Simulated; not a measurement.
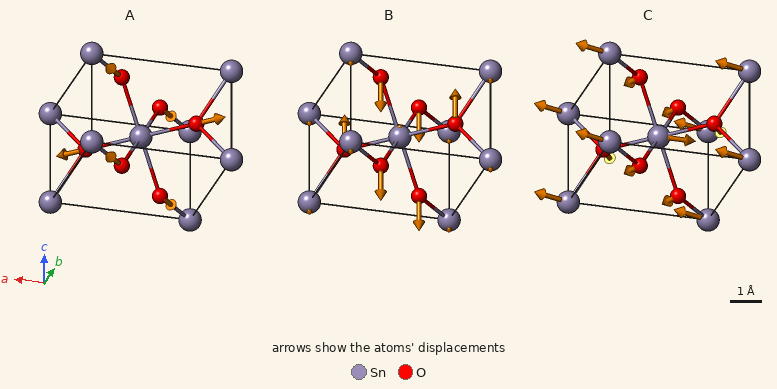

Modes of crystalline SnO2, space group P4₂/mnm (No. 136), at the zone centre (one member of each degenerate set). The orange arrows give the relative displacements of the atoms. Style: ball-and-stick. Shown: the cell of the calculation, from a free direction.

All numbers below come from DFT r2SCAN, scalar-relativistic, plane waves, PAW.

Frequencies are those without the non-analytic (LO–TO) term.

### Give the symmetry species and the selection rules of each.

A is B₂g, Raman-active by symmetry (764 cm⁻¹). B is B₁u, silent by symmetry (neither infrared- nor Raman-active) (563 cm⁻¹). C is E_u, infrared-active by symmetry (284 cm⁻¹). The crystal has a centre of inversion, so no mode is both.

Time and hardware: a run of the r2SCAN phonon calculation behind this needed 2.7 min of wall time on 2 threads of AMD EPYC 7R43 (Zen 3), with a peak memory of 1 GiB. The host was shared, and the program was a development build.
